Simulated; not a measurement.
## Two runs on MoS$_{2}$

System: MoS$_{2}$ (P1, 6 atoms in the cell).
Method of run A: DFT PBE+D3(BJ), scalar-relativistic, plane waves, PAW, no spin polarisation.

The structure derives from an entry of the Crystallography Open Database. Text and figures count atoms from 1; the logs count them from 0 in places.

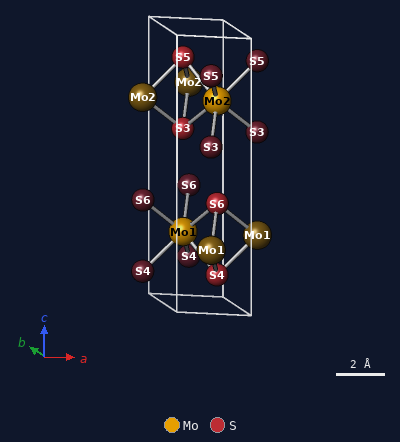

The structure (ball-and-stick view of the cell of the calculation, seen slightly off an axis; neighbours outside the cell are drawn fainter; atoms are numbered from 1 in the order of the input). An atom can appear more than once, as a periodic image.

## Input, run A
```yaml
crystal:
  lattice:
    - [3.1658811899, 0.009499393, -0.0179129153]
    - [-1.5747138794, 2.6938930688, -0.0014643729]
    - [-0.0687699278, -0.0461959604, 12.1548550091]
  atoms:
    - { symbol: Mo, position: [0.3339207722, 0.6632366371, 0.2500982692] }
    - { symbol: Mo, position: [0.6653783582, 0.3345217898, 0.7487584088] }
    - { symbol: S, position: [0.3304949599, 0.664632309, 0.6227075137] }
    - { symbol: S, position: [0.6653746678, 0.3320923117, 0.1207916473] }
    - { symbol: S, position: [0.3365816679, 0.6732505783, 0.8795433153] }
    - { symbol: S, position: [0.668249574, 0.3322663742, 0.3781008456] }
basis:
  ecutwfc: 420
kpoints:
  mp_grid: { grid: [12, 12, 2] }
hamiltonian:
  xc: pbe
  dispersion: d3bj
scf:
  occupations: { method: gaussian, width: 0.05 }
output:
  forces: true
  stress: true
  eigenvalues: true
```

Command:
```bash
dft run input.yaml --threads 2 --pin off --max-ram 5120MiB --backend cpu --events-out ev --progress --plain --runs-dir out
```

Hardware: 2 threads of Intel Xeon @ 2.90GHz (Ice Lake), 192 GiB of memory available, shared host.

## Output, shortened to warnings, some set-up lines, iterations and results (run A)
```
Basis set: ecut = 420 eV, 2017 PW (Γ), exchange–correlation on 48×48×180 points (8 copies of the dense FFT grid, shifted against one another)
Symmetry: 1 space group operations
k-points: 148 of 288 (time reversal used)
Initial density: superposition of atomic densities (neutral atoms: chi_scale 0, normalization atom), corrected by the library's trained network
[...]
SCF iter   1: F=—  HF=-13528.051729 eV  |F-HF|=—  |Δ(HF+E_count)|=         —  Δρ=5.71e-3  dr2=9.25e-3  ethr=1.77e-3  ⟨swp⟩=6.6  Hψ=20801  notcnv=0
SCF iter   2: F=—  HF=-13528.059560 eV  |F-HF|=—  |Δ(HF+E_count)|=   7.83e-3  Δρ=3.25e-3  dr2=2.58e-3  ethr=1.78e-5  ⟨swp⟩=2.0  Hψ=8576  notcnv=0  defer=1
SCF iter   3: F=—  HF=-13528.064311 eV  |F-HF|=—  |Δ(HF+E_count)|=   4.75e-3  Δρ=8.19e-4  dr2=1.42e-3  ethr=4.96e-6  ⟨swp⟩=2.0  Hψ=6691  notcnv=0  defer=1
SCF iter   4: F=—  HF=-13528.064209 eV  |F-HF|=—  |Δ(HF+E_count)|=   1.02e-4  Δρ=1.24e-4  dr2=1.40e-5  ethr=2.73e-6  ⟨swp⟩=2.0  Hψ=6151  notcnv=0  defer=1
SCF iter   5: F=—  HF=-13528.064311 eV  |F-HF|=—  |Δ(HF+E_count)|=   1.03e-4  Δρ=5.92e-5  dr2=3.50e-6  ethr=2.70e-8  ⟨swp⟩=2.0  Hψ=6757  notcnv=0  defer=1
SCF iter   6: F=—  HF=-13528.064314 eV  |F-HF|=—  |Δ(HF+E_count)|=   2.36e-6  Δρ=1.42e-5  dr2=5.54e-7  ethr=6.72e-9  ⟨swp⟩=2.0  Hψ=6573  notcnv=0  defer=1
SCF iter   7: F=-13528.064314 eV  HF=-13528.064314 eV  |F-HF|=1.49e-8  |Δ(HF+E_count)|=   1.52e-8  Δρ=5.73e-6  dr2=4.29e-8  ethr=1.92e-10  ⟨swp⟩=8.2  Hψ=19086  notcnv=0
SCF 1 converged in 7 iterations: F = -13528.064314 eV  dr2 = 4.29e-8
SCF converged after 7 iterations
Free energy (F): -13528.064314 eV
Harris-Foulkes:  -13528.064314 eV  (|F-HF|=1.49e-8)
Internal energy: -13528.064314 eV  (E = F + TS)
E sigma→0 (E₀):  -13528.064314 eV
Fermi energy:    11.851919 eV
--- Per-component energies (eV) ---
  E_band       = -287.519017
  E_kinetic    = 1315.780754
  E_local      = -3814.702869  (includes V_loc(G=0)·N_el)
  E_nonlocal   = 398.650149
  E_hartree    = 1465.887433
  E_xc         = -758.497706
  E_vxc        = -812.048659  (∫ρ·V_xc dr)
  E_paw        = -8803.289101  (= ΣΔE_a)
  E_vpaw       = -306.966648  (= ΣTr[D̂ρ^β])
  E_aug_tail   = 0.000080  (compensation charges beyond the density's cutoff)
  E_ewald      = -3329.267520
  E_disp       = -2.625534  (pairwise vdW)
  E_smearing   = -0.000000  (= −TS)
  E_closure    = -0.000000  (closes the sum)
  Σ components = -13528.064314   (vs F -13528.064314, Δ=0.00e0)
--- Forces (eV/Å), atoms counted from 1 ---
  atom   1  Mo    -0.14289146     0.01541275    -0.26055054
  atom   2  Mo     0.12026714     0.17117996     0.90409165
  atom   3  S     -0.19898241    -0.09934399    -0.64701076
  atom   4  S     -0.04947115    -0.11090843     0.02112939
  atom   5  S      0.08028469    -0.07983415    -0.27156372
  atom   6  S      0.19079312     0.10349705     0.25391413
  max |Σ_I F_I| component: 1.02e-5 eV/Å
--- Stress (GPa, compression-positive) ---
       -0.210364      -0.702858       1.398879
       -0.702858       2.755837       0.677040
        1.398879       0.677040       1.042062
  P = ⅓ Tr σ = 1.1958 GPa (11.958 kbar)
```

For run B the input was changed thus:
```diff
-    - [3.1658811899, 0.009499393, -0.0179129153]
-    - [-1.5747138794, 2.6938930688, -0.0014643729]
-    - [-0.0687699278, -0.0461959604, 12.1548550091]
+    - [3.1488200105, -5.704e-06, -0.0004753212]
+    - [-1.5744148821, 2.7268533154, -9.85222e-05]
+    - [-0.0018143823, -0.0015026368, 12.0897645436]
-    - { symbol: Mo, position: [0.3339207722, 0.6632366371, 0.2500982692] }
-    - { symbol: Mo, position: [0.6653783582, 0.3345217898, 0.7487584088] }
-    - { symbol: S, position: [0.3304949599, 0.664632309, 0.6227075137] }
-    - { symbol: S, position: [0.6653746678, 0.3320923117, 0.1207916473] }
-    - { symbol: S, position: [0.3365816679, 0.6732505783, 0.8795433153] }
-    - { symbol: S, position: [0.668249574, 0.3322663742, 0.3781008456] }
+    - { symbol: Mo, position: [0.3333056524, 0.6670177114, 0.2500419785] }
+    - { symbol: Mo, position: [0.6666946751, 0.3329834511, 0.7499592686] }
+    - { symbol: S, position: [0.3331057288, 0.6661490308, 0.6204223016] }
+    - { symbol: S, position: [0.6663833427, 0.3335254442, 0.1205083683] }
+    - { symbol: S, position: [0.3336189383, 0.6664783386, 0.8794915819] }
+    - { symbol: S, position: [0.6668916627, 0.333846024, 0.379576501] }
-  ecutwfc: 420
+  ecutwfc: "500 eV"
+  xc_grid: 2
```

How does run B compare with run A?

With the same functional and potentials, run B lies 6.0 meV per atom lower (other lines of the input change too). The pressure goes from 1.20 to 0.03 GPa. The largest force goes from 0.928 to 0.002 eV/Å. The SCF takes 6 iterations against 7. The plane waves at Γ go from 2017 to 2625.

## Output, shortened to warnings, some set-up lines, iterations and results (run B)
```
Warning: the atoms were moved onto the symmetric positions of the space group found under crystal.symmetry.tolerance 1.0e-5 (fractional; no operation is sought that the atoms, as they stand in a round, miss by more than twice it, and no atom is moved by as much as it), and the run uses the moved positions. Before a round's move an operation carried an atom to 1.98e-5 Å from where it should land, …
Basis set: ecut = 500 eV, 2625 PW (Γ), exchange–correlation on 48×48×180 points (8 copies of the dense FFT grid, shifted against one another)
Symmetry: 2 space group operations
k-points: 148 of 288
Initial density: superposition of atomic densities (neutral atoms: chi_scale 0, normalization atom), corrected by the library's trained network
[...]
SCF iter   1: F=—  HF=-13528.087450 eV  |F-HF|=—  |Δ(HF+E_count)|=         —  Δρ=5.70e-3  dr2=9.19e-3  ethr=1.77e-3  ⟨swp⟩=6.6  Hψ=20731  notcnv=0
SCF iter   2: F=—  HF=-13528.095793 eV  |F-HF|=—  |Δ(HF+E_count)|=   8.34e-3  Δρ=3.24e-3  dr2=2.76e-3  ethr=1.77e-5  ⟨swp⟩=2.1  Hψ=8589  notcnv=0  defer=6
SCF iter   3: F=—  HF=-13528.100485 eV  |F-HF|=—  |Δ(HF+E_count)|=   4.69e-3  Δρ=2.03e-4  dr2=5.90e-5  ethr=5.30e-6  ⟨swp⟩=2.0  Hψ=6807  notcnv=0  defer=6
SCF iter   4: F=—  HF=-13528.100593 eV  |F-HF|=—  |Δ(HF+E_count)|=   1.08e-4  Δρ=7.62e-5  dr2=7.55e-6  ethr=1.13e-7  ⟨swp⟩=2.9  Hψ=8587  notcnv=0  defer=6
SCF iter   5: F=—  HF=-13528.100596 eV  |F-HF|=—  |Δ(HF+E_count)|=   2.96e-6  Δρ=1.28e-5  dr2=1.40e-7  ethr=1.45e-8  ⟨swp⟩=2.0  Hψ=6553  notcnv=0  defer=6
SCF iter   6: F=-13528.100596 eV  HF=-13528.100596 eV  |F-HF|=3.53e-9  |Δ(HF+E_count)|=   1.04e-7  Δρ=3.27e-6  dr2=1.32e-8  ethr=1.92e-10  ⟨swp⟩=7.8  Hψ=20025  notcnv=0
SCF 1 converged in 6 iterations: F = -13528.100596 eV  dr2 = 1.32e-8
SCF converged after 6 iterations
Free energy (F): -13528.100596 eV
Harris-Foulkes:  -13528.100596 eV  (|F-HF|=3.53e-9)
Internal energy: -13528.100596 eV  (E = F + TS)
E sigma→0 (E₀):  -13528.100596 eV
Fermi energy:    11.864974 eV
--- Per-component energies (eV) ---
  E_band       = -286.467777
  E_kinetic    = 1314.512075
  E_local      = -3760.071903  (includes V_loc(G=0)·N_el)
  E_nonlocal   = 398.551242
  E_hartree    = 1439.445203
  E_xc         = -758.078496
  E_vxc        = -811.493962  (∫ρ·V_xc dr)
  E_paw        = -8803.193697  (= ΣΔE_a)
  E_vpaw       = -306.851682  (= ΣTr[D̂ρ^β])
  E_aug_tail   = 0.000015  (compensation charges beyond the density's cutoff)
  E_ewald      = -3356.638318
  E_disp       = -2.626716  (pairwise vdW)
  E_smearing   = -0.000000  (= −TS)
  E_closure    = -0.000000  (closes the sum)
  Σ components = -13528.100596   (vs F -13528.100596, Δ=0.00e0)
--- Forces (eV/Å), atoms counted from 1 ---
  atom   1  Mo     0.00007402    -0.00043899     0.00028244
  atom   2  Mo    -0.00007402     0.00043899    -0.00028244
  atom   3  S      0.00078674     0.00087809     0.00191629
  atom   4  S      0.00119656     0.00060019     0.00044731
  atom   5  S     -0.00119656    -0.00060019    -0.00044731
  atom   6  S     -0.00078674    -0.00087809    -0.00191629
  max |Σ_I F_I| component: 2.17e-19 eV/Å
--- Stress (GPa, compression-positive) ---
        0.039002      -0.000339      -0.002816
       -0.000339       0.044687      -0.001638
       -0.002816      -0.001638      -0.003423
  P = ⅓ Tr σ = 0.0268 GPa (0.268 kbar)
```

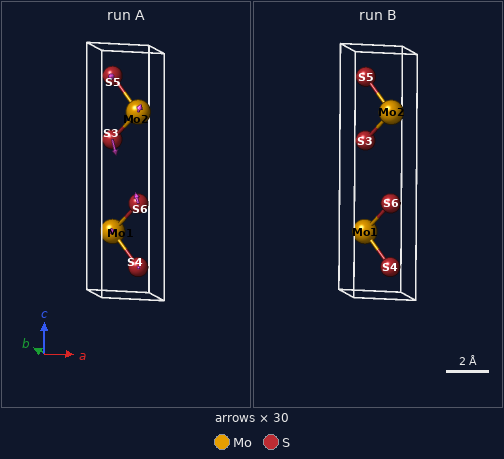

The two input geometries at one scale (ball-and-stick view of the cell of the calculation, seen slightly off an axis). The pink arrows on the first give the shifts of the atoms relative to the cell, with their mean removed, magnified 30 times. The largest move relative to the cell is that of S3, 0.029 Å. By element the largest moves are S 0.029 Å, Mo 0.016 Å. (The mean shift of all atoms is removed.) The drawn cell changes at constant volume: a 3.166 → 3.149 Å (−0.5 %), b 3.120 → 3.149 Å (+0.9 %), c 12.155 → 12.090 Å (−0.5 %), β 90.6° → 90.0°, γ 120.1° → 120.0°. Among the contacts that change: Mo2–S3 2.361 → 2.399 Å, Mo1–S6 2.374 → 2.399 Å, Mo2–S5 2.422 → 2.399 Å.

## The two runs side by side

| quantity | run A | run B |
| --- | --- | --- |
| outcome | converged | converged |
| free energy per atom (eV) | −2254.6774 | −2254.6834 |
| gap on the mesh (eV) | 0.81 | 0.78 |
| pressure (GPa) | 1.20 | 0.03 |
| volume per atom (Å³) | 17.31 | 17.30 |
| largest force (eV/Å) | 0.928 | 0.002 |
| SCF iterations | 7 | 6 |
| irreducible k-points | 148 | 148 |
| plane waves at Γ | 2017 | 2625 |
| wall time (shared host) | 17 s | 13 s |

For run B: Warnings: the structure was made exactly symmetric.
